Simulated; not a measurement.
TaN and related structures: several calculations on one system

Part 1: Relaxation

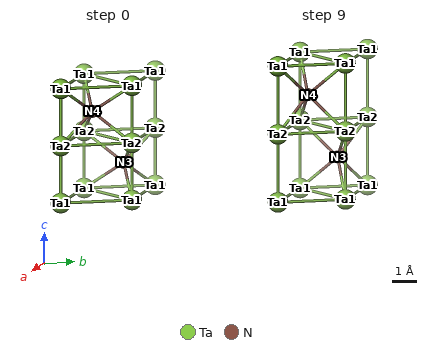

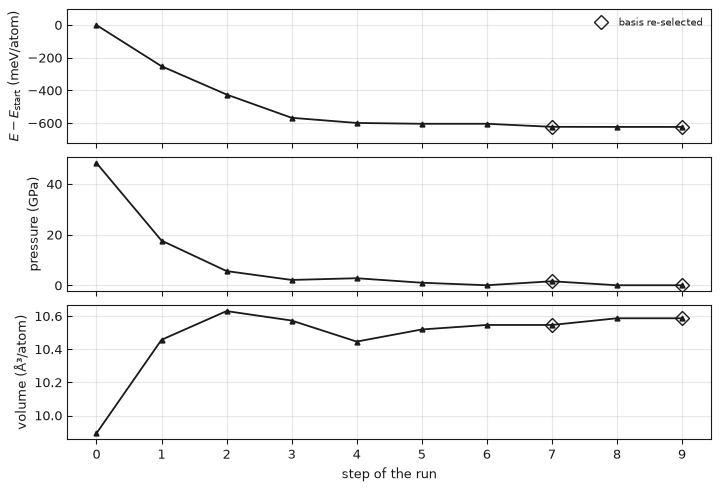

First and last geometry of a relaxation of solid TaN (set up in P6_3/mmc) (coarse preliminary run), with the history of the run. A ball-and-stick model of the cell of the calculation, seen slightly off an axis.

Computed with DFT PBEsol, scalar-relativistic, plane waves, PAW.

Input
```yaml
crystal:
  lattice:
    - [3.0480019786, 0.0, 0.0]
    - [-1.5240009893, 2.6396471442, 0.0]
    - [0.0, 0.0, 4.918]
  atoms:
    - { symbol: Ta, position: [0.0, 0.0, 0.0] }
    - { symbol: Ta, position: [0.0, 0.0, 0.5] }
    - { symbol: "N", position: [0.3333333333, 0.6666666667, 0.25] }
    - { symbol: "N", position: [0.6666666667, 0.3333333333, 0.75] }
basis:
  ecutwfc: 420
kpoints:
  mp_grid: { grid: [6, 6, 4] }
hamiltonian:
  xc: pbesol
scf:
  occupations: { method: gaussian, width: 0.1 }
output:
  forces: true
  stress: true
  eigenvalues: true
relax:
  adjacent_minimum: "off"
  f_tol: 0.05
  max_steps: 80
  cell: { stress_tol: 0.5 }
```

Command:
```bash
dft run input.yaml --threads 4 --pin off --max-ram 10240MiB --backend cpu --events-out ev --progress --plain --runs-dir out
```

> What do the curves and the structures tell?

It converged. No atom moves by more than 0.005 Å relative to the cell. The drawn cell changes as follows: a = b 3.048 → 2.890 Å (−5.2 %), c 4.918 → 5.854 Å (+19.0 %); the volume changes by +7.0 %. Among the contacts that change: Ta1–Ta2 2.459 → 2.927 Å, Ta1–Ta1 3.048 → 2.890 Å, Ta1–N3 2.147 → 2.220 Å. Among the angles between lasting bonds that change: Ta1–N4–Ta2 69.9° → 82.5°, Ta1–N4–Ta1 90.5° → 81.3°, Ta1–N4–Ta2 131.6° → 135.8°. The space group stays P6_3/mmc (No. 194). The energy falls by 623 meV per atom in 7 accepted moves (9 points after the start). All forces vanish by symmetry, so only the cell relaxes. Pressure: 48.34 GPa at the start and 0.09 GPa at the end. At 2 points the geometry stayed and the basis and grid were re-selected for the new cell (energy shift of 18.6 meV per atom at most each time). The run took 2.8 s on 4 threads of Intel(R) Xeon(R) 6975P-C (Granite Rapids), with other jobs on the host, peak memory 0.4 GiB.

Part 2: Relaxation

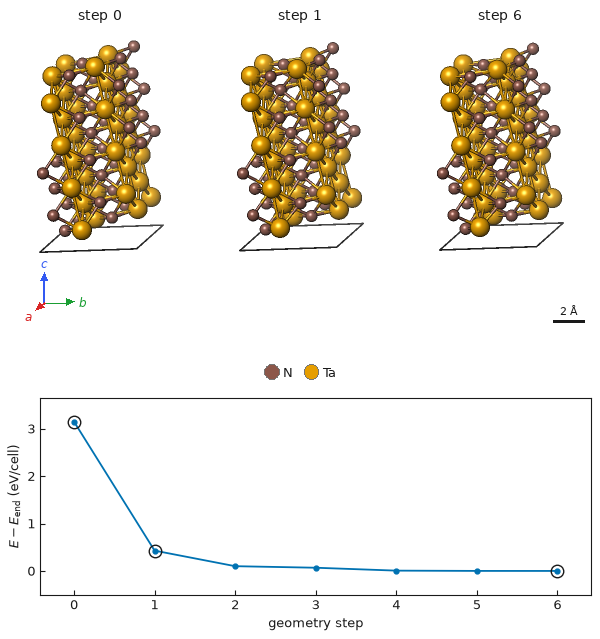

Frames of a relaxation of a slab of composition Ta16N17 (cut from the P6_3/mmc phase), marked on the history of the run. The picture is a ball-and-stick view of the 2 × 1 repeat of the cell, outlined in the plane, without the vacuum (origin shifted), seen slightly off an axis.

Case: (1 1 1) slab, atoms relaxed. The slab is the (1 1 1) face of TaN.

The calculation used an electronic-structure code, DFT PBEsol, scalar-relativistic, plane waves, PAW.

Input
```yaml
crystal:
  lattice:
    - [5.0047014653, 0.0, 0.0]
    - [-2.5023507326, 6.0362389485, 0.0]
    - [0.0, 0.0, 26.2219339554]
  atoms:
    - { symbol: "N", position: [0.7845060195, 0.2356787057, 0.2860200934] }
    - { symbol: Ta, position: [0.2356787057, 0.4713574114, 0.2993938376] }
    - { symbol: "N", position: [0.6868513919, 0.7070361171, 0.3127675818] }
    - { symbol: Ta, position: [0.4713574114, 0.9427148228, 0.3261413259] }
    - { symbol: "N", position: [0.2558634309, 0.1783935286, 0.3395150701] }
    - { symbol: Ta, position: [0.7070361171, 0.4140722343, 0.3528888142] }
    - { symbol: "N", position: [0.1582088033, 0.64975094, 0.3662625584] }
    - { symbol: Ta, position: [0.9427148228, 0.8854296457, 0.3796363026] }
    - { symbol: "N", position: [0.7272208424, 0.1211083514, 0.3930100467] }
    - { symbol: Ta, position: [0.1783935286, 0.3567870571, 0.4063837909] }
    - { symbol: "N", position: [0.6295662147, 0.5924657628, 0.419757535] }
    - { symbol: Ta, position: [0.4140722343, 0.8281444685, 0.4331312792] }
    - { symbol: "N", position: [0.1985782538, 0.0638231742, 0.4465050234] }
    - { symbol: Ta, position: [0.64975094, 0.29950188, 0.4598787675] }
    - { symbol: "N", position: [0.1009236262, 0.5351805857, 0.4732525117] }
    - { symbol: Ta, position: [0.8854296457, 0.7708592914, 0.4866262558] }
    - { symbol: "N", position: [0.6699356652, 0.0065379971, 0.5] }
    - { symbol: Ta, position: [0.1211083514, 0.2422167028, 0.5133737442] }
    - { symbol: "N", position: [0.5722810376, 0.4778954085, 0.5267474883] }
    - { symbol: Ta, position: [0.3567870571, 0.7135741142, 0.5401212325] }
    - { symbol: "N", position: [0.1412930766, 0.9492528199, 0.5534949766] }
    - { symbol: Ta, position: [0.5924657628, 0.1849315256, 0.5668687208] }
    - { symbol: "N", position: [0.043638449, 0.4206102314, 0.580242465] }
    - { symbol: Ta, position: [0.8281444685, 0.6562889371, 0.5936162091] }
    - { symbol: "N", position: [0.6126504881, 0.8919676428, 0.6069899533] }
    - { symbol: Ta, position: [0.0638231742, 0.1276463485, 0.6203636974] }
    - { symbol: "N", position: [0.5149958604, 0.3633250542, 0.6337374416] }
    - { symbol: Ta, position: [0.29950188, 0.5990037599, 0.6471111858] }
    - { symbol: "N", position: [0.0840078995, 0.8346824656, 0.6604849299] }
    - { symbol: Ta, position: [0.5351805857, 0.0703611713, 0.6738586741] }
    - { symbol: "N", position: [0.9863532719, 0.306039877, 0.6872324182] }
    - { symbol: Ta, position: [0.7708592914, 0.5417185828, 0.7006061624] }
    - { symbol: "N", position: [0.5553653109, 0.7773972885, 0.7139799066] }
basis:
  ecutwfc: 420
kpoints:
  mp_grid: { grid: [8, 6, 1] }
hamiltonian:
  xc: pbesol
scf:
  occupations: { method: gaussian, width: 0.1 }
output:
  forces: true
  eigenvalues: true
  write_density: true
  write_potential: true
  elf: true
  volumetric_format: npy
relax:
  adjacent_minimum: "off"
  f_tol: 0.02
  max_steps: 60
efield:
  axis: 3
  dipole_correction: true
  ramp_width: 0.04
```

Launched with:
```bash
dft run input.yaml --threads 4 --pin off --max-ram 10240MiB --backend cpu --events-out ev --progress --plain --runs-dir out
```

> Describe the path.

Over 6 geometry steps the energy falls by 3.149 eV per cell of the calculation. The largest force component goes from 2.5 to 0.018 eV/Å. The largest moves relative to the layer's centre, 0.25 Å, are those of Ta2 and Ta32. Ta32 goes at 41° to the normal (−c side). Largest moves by element: Ta 0.25 Å, N 0.18 Å. The lattice vectors keep their values. Among the contacts that change: Ta2–Ta4 2.930 → 3.158 Å, N1–Ta2 2.220 → 1.995 Å, Ta24–Ta32 2.889 → 2.692 Å, N1–Ta4 2.220 → 2.031 Å. Among the angles between lasting bonds that change: Ta30–N31–Ta32 82.6° → 94.1°, Ta28–N31–Ta30 135.9° → 146.7°, Ta30–N27–Ta32 82.6° → 90.5°. Energy changes below include the shifts from bases selected anew. From step 0 to 1: Ta atoms move most (0.19 Å), energy −2.720 eV per cell of the calculation. From step 1 to 6: Ta atoms move most (0.12 Å), energy −0.429 eV per cell of the calculation.

Limits of the set-up: the cell has an odd number of electrons but was run without spin polarisation.

Part 3: A change

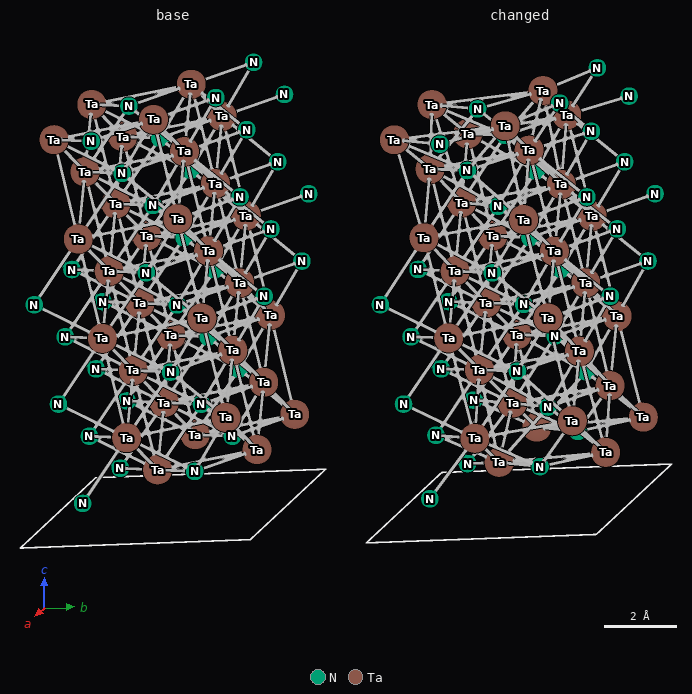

Left: a (1 1 1) slab of TaN as cut from the relaxed bulk. Right: the same structure after one change, at the same scale. The picture is a ball-and-stick view of the 2 × 1 repeat of the cell, outlined in the plane, without the vacuum, seen slightly off an axis.

Theory: DFT PBEsol, scalar-relativistic, plane waves, PAW. (plane-wave cutoff 420 eV; occupations gaussian; smearing width 0.1 eV; no spin polarisation) The k-mesh is chosen for each cell (8×6×24, 8×6×1).

The atoms of the slab are relaxed at the bulk's in-plane cell.

### What does the change do?

The slab isn't stoichiometric; relaxing it gains 0.838 J/m². The top spacing, between the N and Ta planes, goes from 0.35 to 0.39 Å (+12.4 %), the bottom one (N to Ta) from 0.35 to 0.39 Å (+12.2 %). The cell doesn't change. The largest moves relative to the layer's centre, 0.25 Å, are those of Ta atoms. Largest moves by element: Ta 0.25 Å, N 0.18 Å. Near-neighbour distances before and after: Ta–Ta 2.930 → 2.878 to 3.159 Å, N–Ta 2.220 → 1.995 to 2.362 Å, Ta–Ta 2.889 → 2.692 to 3.021 Å.
